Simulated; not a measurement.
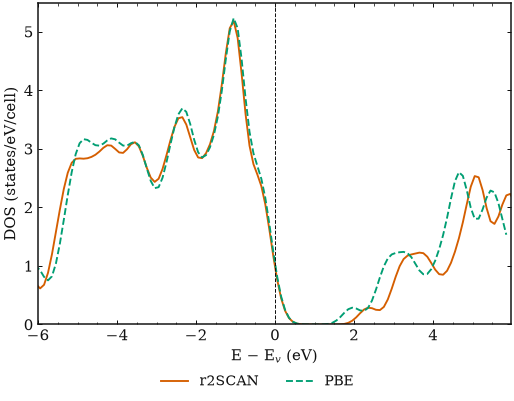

Total densities of states of NaNbO₃, space group P4/mmm (No. 123), 5 atoms in the cell, relaxed with r2SCAN, then under −5.26 % epitaxial xy strain (a = 3.741 Å, c = 4.032 Å (tetragonal axes)), by two methods on the same cell. The DOS curves are built from the levels of the k mesh with Gaussians 0.55 eV wide, which also blur the band edges; ripples of that width can come from the mesh. Each is counted from its own valence-band top.

**What changes from one method to the other?**

r2SCAN gives a gap of 2.30 eV and PBE gives a gap of 1.89 eV.

Settings. r2SCAN: built-in PAW set, no spin polarisation, no spin-orbit coupling, 6×6×6 k mesh, 500 eV cutoff, fixed occupations. PBE: built-in PAW set, no spin polarisation, no spin-orbit coupling, 6×6×6 k mesh, 420 eV cutoff, Fermi-Dirac smearing of 0.02 eV.

Gaps are the smallest over all k points computed. The cell is at 23 GPa in r2SCAN and 27 GPa in PBE. LDA, GGA and most meta-GGA functionals understate gaps. r2SCAN: the PAW data sets were made with another functional.

Wall times with 5 atoms in the input: PBE single point, 2.3 s; r2SCAN single point, 5.6 s. They ran on 4 threads of Arm Neoverse N1. The times give a sense of scale, and aren't a controlled comparison. The hosts were shared, and the program was a development build.
